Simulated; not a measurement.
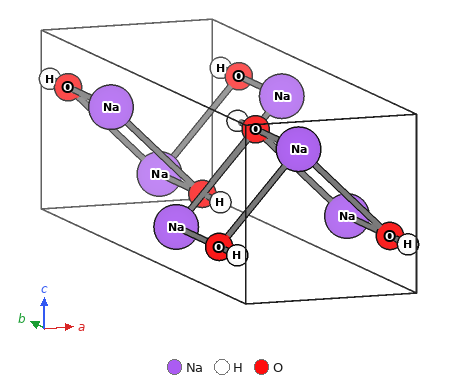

The figure gives a ball-and-stick picture of the atoms, viewed slightly off an axis. The frame is the conventional unit cell; atoms at its boundary are shown with their periodic copies.

The lattice constants are a = 3.37 Å, b = 10.85 Å, c = 3.36 Å, α = 90.00°, β = 90.00°, γ = 90.00°.

**What is the chemical formula?**

NaHO. The cell holds 4 Na, 4 H, 4 O, counting shared atoms by their share.

**Give the crystal system and centring.**

Base-centred orthorhombic.

**To which atoms is each H bonded?**

Each H has one O at about 1.0 Å.

The initial geometry was a structure listed in the Materials Project. Earlier steps of the study may have refined or changed the cell and positions. It went into a calculation with the program.

At this level of theory the cell isn't at rest (force components up to 0.6 eV/Å), so its distances can differ from those at equilibrium, the more so the softer the solid.

The LDA single point behind this (6 atoms in its input) took 2.5 s on 4 threads of AMD EPYC 7R43 (Zen 3), with a peak memory of 0.45 GiB. The host was shared with other jobs. The program was a development build.
